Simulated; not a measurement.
# Geometry relaxation, with input and output: MoHSe$_{2}$ (part 1 of 2)

System: MoHSe$_{2}$ (slab, 4 atoms in the cell).
Method: DFT PBE+D3(BJ), scalar-relativistic, plane waves, PAW, PAW set soft_1, spin-polarised.

The structure derives from an entry of the Crystallography Open Database. The input holds or restrains some coordinates. Forces given for the steps count only the free coordinates. Figures and captions count atoms from 1; the log counts them from 0 in places.

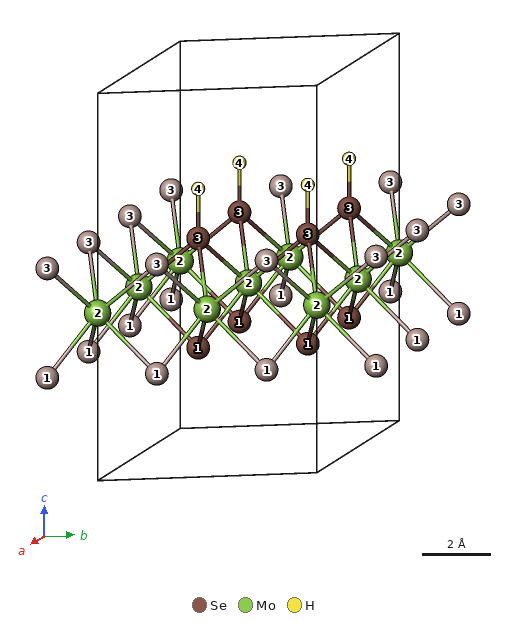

**Figure 1.** The structure as given in the input (ball-and-stick view of the 2 × 2 repeat of the cell, with the vacuum cut short, seen slightly off an axis; neighbours outside the cell are drawn fainter; atoms are numbered from 1 in the order of the input). An atom can appear more than once, as a periodic image. Near neighbours in the periodic cell (some may lie outside the picture): Se has 3 Mo at 2.53 Å; Mo has 6 Se at 2.53 Å; Se has 1 H at 1.52 Å and 3 Mo at 2.53 Å; H has 1 Se at 1.52 Å.

The input
```yaml
crystal:
  lattice:
    - [3.2820569396, 0.0, 0.0]
    - [-1.6410284698, 2.8423446863, 0.0]
    - [0.0, 0.0, 18.8500024245]
  atoms:
    - { symbol: Se, position: [0.3333333333, 0.6666666667, 0.2122015642] }
    - { symbol: Mo, position: [0.0, 0.0, 0.30105942] }
    - { symbol: Se, position: [0.3333333333, 0.6666666667, 0.3899205029] }
    - { symbol: H, position: [0.3333333333, 0.6666666667, 0.4705570973], spin: 1.0 }
basis:
  ecutwfc: 420
kpoints:
  mp_grid: { grid: [9, 9, 1] }
hamiltonian:
  xc: pbe
  pseudopotentials: { kind: paw, paw: { folder: soft_1 } }
  dispersion: d3bj
scf:
  occupations: { method: gaussian, width: 0.05 }
output:
  forces: true
  eigenvalues: true
  populations: true
magnetization:
  spin_polarized: true
relax:
  adjacent_minimum: "off"
  f_tol: 0.025
  max_steps: 16
  constraints: [{ sites: [0, 1, 2] }, { sites: [3], fix: xy }]
efield:
  axis: 3
  dipole_correction: true
  ramp_width: 0.04
```

Command:
```bash
dft run input.yaml --threads 1 --pin off --max-ram 3072MiB --backend cpu --events-out ev --progress --plain --runs-dir out
```

What the program printed
```
Engine: dft, x86_64-unknown-linux-gnu
Pseudopotentials: kind: paw
Pseudopotential: Se, paw, valence charge 16, recommended cutoff 420 eV (normal), [file]
Pseudopotential: Mo, paw, valence charge 14, recommended cutoff 420 eV (normal), [file]
Pseudopotential: H, paw, valence charge 1, recommended cutoff 420 eV (normal), [file]
Functional definition: PBE
  parameter kappa = 0.804
  parameter beta = 0.06672455060314922
  exchange = pbe_x(kappa = kappa, mu = beta*pi^2/3)
  correlation = pbe_c(beta = beta)
Crystal: 4 atoms, lattice volume = 175.847 Å³
Basis set: ecut = 420 eV, 3507 PW (Γ), exchange–correlation on 48×48×256 points (8 copies of the dense FFT grid, shifted against one another)
Bands: 29, of which v1, the nominal top of the filled ones, is band 24 counted from 1 (23 counted from 0)
Symmetry: 6 space group operations
k-points: 12 of 81 (time reversal used)
Non-local potential: Se, projectors of the file, l = 0: 2, l = 1: 2, l = 2: 3, l = 3: 1
Non-local potential: Mo, projectors of the file, l = 0: 3, l = 1: 2, l = 2: 2, l = 3: 1
Non-local potential: H, projectors of the file, l = 0: 2, l = 1: 1
PAW form: soft (Blöchl's): semilocal exchange-correlation on the pseudo side does not see the compensation charge
PAW one-centre angular grid: Se, 590 points (default); XC on 64 Gauss nodes
PAW one-centre angular grid: Mo, 590 points (default); XC on 64 Gauss nodes
PAW one-centre angular grid: H, 110 points (default); XC on 64 Gauss nodes
Initial density: superposition of atomic densities (neutral atoms: chi_scale 0, normalization atom)
Starting moments: Σ|m| = 1 μB on 1 of 4 sites
Initial wavefunctions: pseudopotential atomic-orbital guess
Functional: x = pbe(κ = 0.804, μ = 0.2195149727645171), c = pbe(β = 0.06672455060314922)
SCF iter   1: F=—  HF=-15911.563346 eV  |F-HF|=—  |Δ(HF+E_count)|=         —  Δρ=2.37e-2 (↑1.86e-2 ↓2.37e-2)  dr2=3.78e0  dr2_m=1.60e-1  M=0.531 μB ∫|m|=0.617 μB  β_m=0.30  ethr=3.10e-3  p=0.000 e·Å  D=1.61e-5 V/Å  ΔV_dip=-0.00 eV  dr2_dipole=2.60e-1  V_vac-E_F(+/−)=4.47/4.47 eV  ⟨swp⟩=8.9  Hψ=3331  notcnv=0
efield: sawtooth ramp at fractional position 0.8214 (placed from the atoms, in the widest stretch of the axis that holds none; the zero of the levels goes with the place), width 0.0400; the density the first Hamiltonian is built on has a dipole p = 0.000 e·Å; the dipole correction subtracts the counter field D = 1.61e-5 V/Å, which shifts the + side's vacuum level by -0.00 eV against the − side's; the planar-averaged density in the ramp window peaks in size at 2.3e-5 e/Å³
preconditioner: auto → none  [insulator: Δε(μ)=0.066 eV  Ē_g=9.242 eV  σ=0.050 eV  W_gap=0.62  n_scr=12 (ndim 8)  ℏωp=12.2 eV  f_vac=0.603  D(μ)=1.13/eV (n_scr^D=6)  ε∞_Penn≈2.7]
SCF iter   2: F=—  HF=-15911.759356 eV  |F-HF|=—  |Δ(HF+E_count)|=   1.96e-1  Δρ=1.67e-2 (↑1.23e-2 ↓1.67e-2)  dr2=7.71e0  dr2_m=1.01e-1  M=0.736 μB ∫|m|=0.779 μB  β_m=0.30  ethr=3.10e-3  p=0.213 e·Å  D=2.20e-1 V/Å  ΔV_dip=-4.14 eV  dr2_dipole=2.50e0  V_vac-E_F(+/−)=2.93/7.07 eV  ⟨swp⟩=3.6  Hψ=1426  notcnv=0  defer=30  κ⁻¹=1.0e0(r=1)
preconditioner: auto → LDOS  [metal: Δε(μ)=0.034 eV  Ē_g=8.522 eV  σ=0.050 eV  W_gap=0.37  n_scr=12 (ndim 8)  ℏωp=12.2 eV  f_vac=0.607  D(μ)=3.17/eV (n_scr^D=10)]
spin=Collinear: LDOS preconditioning applied to the charge; magnetization (m = ρ↑ − ρ↓) channel mixes plain (no charge-response kernel on spin).
SCF iter   3: F=—  HF=-15911.229632 eV  |F-HF|=—  |Δ(HF+E_count)|=   5.30e-1  Δρ=1.39e-2 (↑8.61e-3 ↓1.39e-2)  dr2=7.15e-1  dr2_m=6.44e-2  M=0.531 μB ∫|m|=0.584 μB  β_m=0.30  ethr=3.10e-3  p=0.056 e·Å  D=5.74e-2 V/Å  ΔV_dip=-1.08 eV  dr2_dipole=1.67e-2  V_vac-E_F(+/−)=3.88/4.96 eV  ⟨swp⟩=3.0  Hψ=1141  notcnv=0  defer=27  κ⁻¹=5.6e-3(r=2)
SCF iter   4: F=—  HF=-15911.147981 eV  |F-HF|=—  |Δ(HF+E_count)|=   8.17e-2  Δρ=7.66e-3 (↑4.48e-3 ↓7.66e-3)  dr2=9.50e-2  dr2_m=4.48e-2  M=0.531 μB ∫|m|=0.577 μB  β_m=0.30  ethr=1.52e-3  p=0.045 e·Å  D=4.63e-2 V/Å  ΔV_dip=-0.87 eV  dr2_dipole=1.08e-2  V_vac-E_F(+/−)=3.68/4.56 eV  ⟨swp⟩=2.0  Hψ=1092  notcnv=0  defer=28  κ⁻¹=1.3e-3(r=3)
SCF iter   5: F=—  HF=-15911.181442 eV  |F-HF|=—  |Δ(HF+E_count)|=   3.35e-2  Δρ=5.38e-3 (↑3.60e-3 ↓5.38e-3)  dr2=1.59e-2  dr2_m=2.94e-2  M=0.525 μB ∫|m|=0.565 μB  β_m=0.30  ethr=2.02e-4  p=0.036 e·Å  D=3.71e-2 V/Å  ΔV_dip=-0.70 eV  dr2_dipole=5.88e-4  V_vac-E_F(+/−)=3.67/4.37 eV  ⟨swp⟩=2.3  Hψ=964  notcnv=0  defer=28  κ⁻¹=1.8e-4(r=4)
SCF iter   6: F=—  HF=-15911.206343 eV  |F-HF|=—  |Δ(HF+E_count)|=   2.49e-2  Δρ=3.74e-3 (↑3.24e-3 ↓3.74e-3)  dr2=2.06e-3  dr2_m=1.91e-2  M=0.512 μB ∫|m|=0.550 μB  β_m=0.30  ethr=3.39e-5  p=0.042 e·Å  D=4.30e-2 V/Å  ΔV_dip=-0.81 eV  dr2_dipole=1.16e-4  V_vac-E_F(+/−)=3.55/4.36 eV  ⟨swp⟩=2.0  Hψ=1086  notcnv=0  defer=28  κ⁻¹=1.4e-5(r=5)
SCF iter   7: F=—  HF=-15911.222632 eV  |F-HF|=—  |Δ(HF+E_count)|=   1.63e-2  Δρ=2.87e-3 (↑2.66e-3 ↓2.87e-3)  dr2=2.27e-4  dr2_m=1.23e-2  M=0.499 μB ∫|m|=0.535 μB  β_m=0.30  ethr=4.39e-6  p=0.046 e·Å  D=4.74e-2 V/Å  ΔV_dip=-0.89 eV  dr2_dipole=8.45e-7  V_vac-E_F(+/−)=3.46/4.35 eV  ⟨swp⟩=2.0  Hψ=998  notcnv=0  defer=28  κ⁻¹=8.2e-7(r=6)
SCF iter   8: F=—  HF=-15911.231859 eV  |F-HF|=—  |Δ(HF+E_count)|=   9.23e-3  Δρ=2.27e-3 (↑2.16e-3 ↓2.27e-3)  dr2=8.72e-5  dr2_m=7.88e-3  M=0.490 μB ∫|m|=0.525 μB  β_m=1.20  ethr=4.84e-7  p=0.047 e·Å  D=4.83e-2 V/Å  ΔV_dip=-0.91 eV  dr2_dipole=2.49e-6  V_vac-E_F(+/−)=3.45/4.36 eV  ⟨swp⟩=3.0  Hψ=1063  notcnv=0  defer=28
Mixer restart at iter 8: flushing history
spin-set hold released at iteration 8 (site moments contracting): the magnetisation degrees of freedom join the quasi-Newton model from the next iteration; the mixer history was flushed
SCF iter   9: F=—  HF=-15911.246121 eV  |F-HF|=—  |Δ(HF+E_count)|=   1.43e-2  Δρ=5.26e-4 (↑4.65e-4 ↓5.26e-4)  dr2=1.45e-4  dr2_m=3.66e-4  M=0.472 μB ∫|m|=0.502 μB  β_m=0.33  ethr=1.86e-7  p=0.047 e·Å  D=4.87e-2 V/Å  ΔV_dip=-0.92 eV  dr2_dipole=2.81e-5  V_vac-E_F(+/−)=3.46/4.38 eV  ⟨swp⟩=4.6  Hψ=1794  notcnv=0  defer=27
density mixer auto → msr1: a metal under ldos (density of states about μ 0.95 of a free-electron gas's, 12 screened modes)
SCF iter  10: F=—  HF=-15911.247351 eV  |F-HF|=—  |Δ(HF+E_count)|=   1.23e-3  Δρ=2.58e-4 (↑2.50e-4 ↓2.58e-4)  dr2=7.92e-5  dr2_m=8.83e-5  M=0.465 μB ∫|m|=0.495 μB  β_m=0.67  ethr=1.86e-7  p=0.048 e·Å  D=4.92e-2 V/Å  ΔV_dip=-0.93 eV  dr2_dipole=1.85e-5  V_vac-E_F(+/−)=3.46/4.38 eV  ⟨swp⟩=3.0  Hψ=1108  notcnv=0  defer=26
SCF iter  11: F=—  HF=-15911.248232 eV  |F-HF|=—  |Δ(HF+E_count)|=   8.80e-4  Δρ=5.65e-5 (↑5.65e-5 ↓4.95e-5)  dr2=8.38e-6  dr2_m=4.19e-6  M=0.460 μB ∫|m|=0.489 μB  β_m=0.76  ethr=3.32e-8  p=0.049 e·Å  D=5.01e-2 V/Å  ΔV_dip=-0.94 eV  dr2_dipole=3.98e-6  V_vac-E_F(+/−)=3.45/4.39 eV  ⟨swp⟩=11.3  Hψ=3790  notcnv=0
SCF iter  12: F=—  HF=-15911.248242 eV  |F-HF|=—  |Δ(HF+E_count)|=   1.10e-5  Δρ=1.81e-5 (↑1.81e-5 ↓1.75e-5)  dr2=4.25e-6  dr2_m=3.37e-7  M=0.459 μB ∫|m|=0.488 μB  β_m=0.78  ethr=1.78e-8  p=0.049 e·Å  D=5.04e-2 V/Å  ΔV_dip=-0.95 eV  dr2_dipole=9.34e-9  V_vac-E_F(+/−)=3.44/4.39 eV  ⟨swp⟩=6.6  Hψ=2751  notcnv=0
SCF iter  13: F=—  HF=-15911.248243 eV  |F-HF|=—  |Δ(HF+E_count)|=   7.07e-7  Δρ=1.07e-5 (↑1.07e-5 ↓8.79e-6)  dr2=9.55e-7  dr2_m=9.19e-8  M=0.458 μB ∫|m|=0.487 μB  β_m=0.71  ethr=9.05e-9  p=0.049 e·Å  D=5.05e-2 V/Å  ΔV_dip=-0.95 eV  dr2_dipole=3.69e-7  V_vac-E_F(+/−)=3.44/4.39 eV  ⟨swp⟩=6.2  Hψ=2462  notcnv=0
SCF iter  14: F=—  HF=-15911.248243 eV  |F-HF|=—  |Δ(HF+E_count)|=   4.80e-8  Δρ=5.68e-6 (↑4.10e-6 ↓5.68e-6)  dr2=8.28e-8  dr2_m=3.14e-8  M=0.458 μB ∫|m|=0.487 μB  β_m=0.73  ethr=2.03e-9  p=0.049 e·Å  D=5.06e-2 V/Å  ΔV_dip=-0.95 eV  dr2_dipole=2.29e-8  V_vac-E_F(+/−)=3.44/4.39 eV  ⟨swp⟩=4.5  Hψ=2308  notcnv=0
SCF iter  15: F=-15911.248243 eV  HF=-15911.248243 eV  |F-HF|=2.76e-9  |Δ(HF+E_count)|=   5.32e-8  Δρ=2.52e-6 (↑2.52e-6 ↓1.81e-6)  dr2=1.05e-8  dr2_m=6.74e-9  M=0.458 μB ∫|m|=0.487 μB  ethr=1.76e-10  p=0.049 e·Å  D=5.06e-2 V/Å  ΔV_dip=-0.95 eV  dr2_dipole=2.62e-9  V_vac-E_F(+/−)=3.44/4.39 eV  ⟨swp⟩=3.5  Hψ=1667  notcnv=0
SCF 1 converged in 15 iterations: F = -15911.248243 eV  dr2 = 1.05e-8
  greatest PAW one-centre occupation: 1.000 electrons in one spin orbital (limit 2), on the Se atom at site 2 (counted from 0), in its partial waves of l = 2
relax step   1: F+E_penalty+E_count = -15911.24824330 eV  Δ(F+E_penalty+E_count) = +0.000e0 eV  max|allowed force component| = 7.044e-1 eV/Å  Δτ_max = 0.0000 Å  (15 SCF iters, dr2 threshold 1.56e-5 eV, accepted)
Initial density: handed on by an earlier stage of this run
Starting moments: Σ|m| = 1 μB on 1 of 4 sites; this step starts from the density that it was given
Initial wavefunctions: those handed on with the density
iter 1 solved again at ethr=1.36e-5 eV; its pass at ethr=3.10e-3 eV (dr2=6.39e-3 eV) is discarded
SCF iter   1: F=—  HF=-15911.262352 eV  |F-HF|=—  |Δ(HF+E_count)|=         —  Δρ=1.45e-3 (↑7.98e-4 ↓1.45e-3)  dr2=6.34e-3  dr2_m=1.43e-3  M=0.474 μB ∫|m|=0.507 μB  β_m=1.20  ethr=1.36e-5  p=0.049 e·Å  D=5.06e-2 V/Å  ΔV_dip=-0.95 eV  dr2_dipole=1.81e-3  V_vac-E_F(+/−)=3.47/4.42 eV  ⟨swp⟩=1.9  Hψ=2158  notcnv=0  defer=27
efield: sawtooth ramp at fractional position 0.8214 (handed on by an earlier solve), width 0.0400; the density the first Hamiltonian is built on has a dipole p = 0.049 e·Å; the dipole correction subtracts the counter field D = 5.06e-2 V/Å, which shifts the + side's vacuum level by -0.95 eV against the − side's; the planar-averaged density in the ramp window peaks in size at 2.3e-5 e/Å³
preconditioner: auto → none  [insulator: Δε(μ)=0.077 eV  Ē_g=8.565 eV  σ=0.050 eV  W_gap=0.52  n_scr=12 (ndim 8)  ℏωp=12.2 eV  f_vac=0.612  D(μ)=1.18/eV (n_scr^D=6)  ε∞_Penn≈3.0]
SCF iter   2: F=—  HF=-15911.268841 eV  |F-HF|=—  |Δ(HF+E_count)|=   6.49e-3  Δρ=9.27e-4 (↑9.27e-4 ↓6.95e-4)  dr2=4.31e-2  dr2_m=7.93e-5  M=0.472 μB ∫|m|=0.501 μB  β_m=1.20  ethr=1.35e-5  p=0.031 e·Å  D=3.23e-2 V/Å  ΔV_dip=-0.61 eV  dr2_dipole=1.55e-2  V_vac-E_F(+/−)=3.69/4.30 eV  ⟨swp⟩=2.0  Hψ=1002  notcnv=0  defer=27  κ⁻¹=1.0e0(r=1)
density mixer auto → broyden: gapped, with few screened modes (density of states about μ 0.97 of a free-electron gas's, 12 screened modes)
SCF iter   3: F=—  HF=-15911.265047 eV  |F-HF|=—  |Δ(HF+E_count)|=   3.79e-3  Δρ=3.88e-4 (↑3.88e-4 ↓3.87e-4)  dr2=1.56e-3  dr2_m=7.83e-6  M=0.472 μB ∫|m|=0.503 μB  β_m=1.20  ethr=1.35e-5  p=0.045 e·Å  D=4.62e-2 V/Å  ΔV_dip=-0.87 eV  dr2_dipole=4.38e-4  V_vac-E_F(+/−)=3.56/4.43 eV  ⟨swp⟩=2.0  Hψ=937  notcnv=0  defer=27  κ⁻¹=1.1e-2(r=2)
SCF iter   4: F=—  HF=-15911.265015 eV  |F-HF|=—  |Δ(HF+E_count)|=   3.17e-5  Δρ=3.05e-4 (↑2.98e-4 ↓3.05e-4)  dr2=8.10e-4  dr2_m=1.17e-6  M=0.470 μB ∫|m|=0.500 μB  β_m=1.20  ethr=3.32e-6  p=0.042 e·Å  D=4.34e-2 V/Å  ΔV_dip=-0.82 eV  dr2_dipole=2.36e-5  V_vac-E_F(+/−)=3.57/4.38 eV  ⟨swp⟩=1.6  Hψ=889  notcnv=0  defer=27  κ⁻¹=4.1e-3(r=3)
SCF iter   5: F=—  HF=-15911.264957 eV  |F-HF|=—  |Δ(HF+E_count)|=   5.86e-5  Δρ=1.87e-4 (↑1.72e-4 ↓1.87e-4)  dr2=9.76e-5  dr2_m=4.30e-7  M=0.469 μB ∫|m|=0.500 μB  β_m=1.20  ethr=1.72e-6  p=0.043 e·Å  D=4.39e-2 V/Å  ΔV_dip=-0.83 eV  dr2_dipole=1.37e-7  V_vac-E_F(+/−)=3.58/4.40 eV  ⟨swp⟩=2.0  Hψ=729  notcnv=0  defer=27  κ⁻¹=3.6e-4(r=4)
iter 6 did not close the SCF: its close was put off for a magnetic moment that had not settled (scf_convergence_deferred on its scf_iter line)
SCF iter   6: F=-15911.264971 eV  HF=-15911.264970 eV  |F-HF|=1.72e-6  |Δ(HF+E_count)|=   1.29e-5  Δρ=5.70e-5 (↑5.70e-5 ↓4.59e-5)  dr2=7.74e-6  dr2_m=2.43e-7  M=0.468 μB ∫|m|=0.499 μB  β_m=1.20  ethr=6.60e-8  p=0.043 e·Å  D=4.39e-2 V/Å  ΔV_dip=-0.83 eV  dr2_dipole=6.65e-13  V_vac-E_F(+/−)=3.57/4.40 eV  ⟨swp⟩=9.3  Hψ=3272  notcnv=0  κ⁻¹=3.0e-5(r=5)
iter 7 did not close the SCF: its close was put off for a magnetic moment that had not settled (scf_convergence_deferred on its scf_iter line)
SCF iter   7: F=-15911.264973 eV  HF=-15911.264972 eV  |F-HF|=4.43e-7  |Δ(HF+E_count)|=   2.52e-6  Δρ=1.67e-5 (↑1.49e-5 ↓1.67e-5)  dr2=8.25e-7  dr2_m=3.53e-8  M=0.469 μB ∫|m|=0.499 μB  β_m=1.20  ethr=1.65e-8  p=0.043 e·Å  D=4.41e-2 V/Å  ΔV_dip=-0.83 eV  dr2_dipole=2.13e-8  V_vac-E_F(+/−)=3.57/4.40 eV  ⟨swp⟩=4.7  Hψ=2311  notcnv=0  κ⁻¹=9.7e-6(r=6)
SCF iter   8: F=-15911.264973 eV  HF=-15911.264973 eV  |F-HF|=2.27e-8  |Δ(HF+E_count)|=   5.04e-7  Δρ=5.92e-6 (↑5.30e-6 ↓5.92e-6)  dr2=1.41e-7  dr2_m=2.66e-9  M=0.469 μB ∫|m|=0.499 μB  ethr=1.75e-9  p=0.043 e·Å  D=4.42e-2 V/Å  ΔV_dip=-0.83 eV  dr2_dipole=8.63e-9  V_vac-E_F(+/−)=3.57/4.40 eV  ⟨swp⟩=3.1  Hψ=1910  notcnv=0
SCF 2 converged in 8 iterations: F = -15911.264973 eV  dr2 = 1.41e-7
relax step   2: F+E_penalty+E_count = -15911.26497264 eV  Δ(F+E_penalty+E_count) = -1.673e-2 eV  max|allowed force component| = 3.130e-1 eV/Å  Δτ_max = 0.0333 Å  (8 SCF iters, dr2 threshold 3.10e-5 eV, accepted)
```
